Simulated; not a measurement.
The compound is SnF4 (space group I4/mmm, No. 139), taken as a calculation's input that goes back to an entry of the Crystallography Open Database (an earlier step may have relaxed or displaced it).

```
Sn F
1.0
     4.05000    0.00000    0.00000
     0.00000    4.05000    0.00000
     0.00000    0.00000    7.93000
Sn F
2 8
Direct
  0.00000 0.00000 0.00000
  0.50000 0.50000 0.50000
  0.00000 0.00000 0.23700
  0.50000 0.50000 0.26300
  0.00000 0.50000 0.00000
  0.50000 0.00000 0.00000
  0.50000 0.50000 0.73700
  0.00000 0.00000 0.76300
  0.50000 0.00000 0.50000
  0.00000 0.50000 0.50000
```

Describe how the polyhedra about Sn are linked (bonds: F–Sn below 2.3 Å).

Sn: SnF6 octahedron, sharing corners with four neighbours.

They form layers of corner-sharing octahedra parallel to (001).

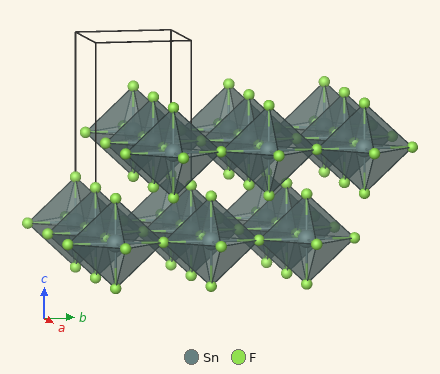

Polyhedra are drawn about Sn (bonds: F–Sn below 2.3 Å); other atoms are plain spheres.

Time and hardware: the LDA single point behind this (5 atoms in its input) took 2.6 s of wall time on one thread (processor not recorded). The program was a development build.
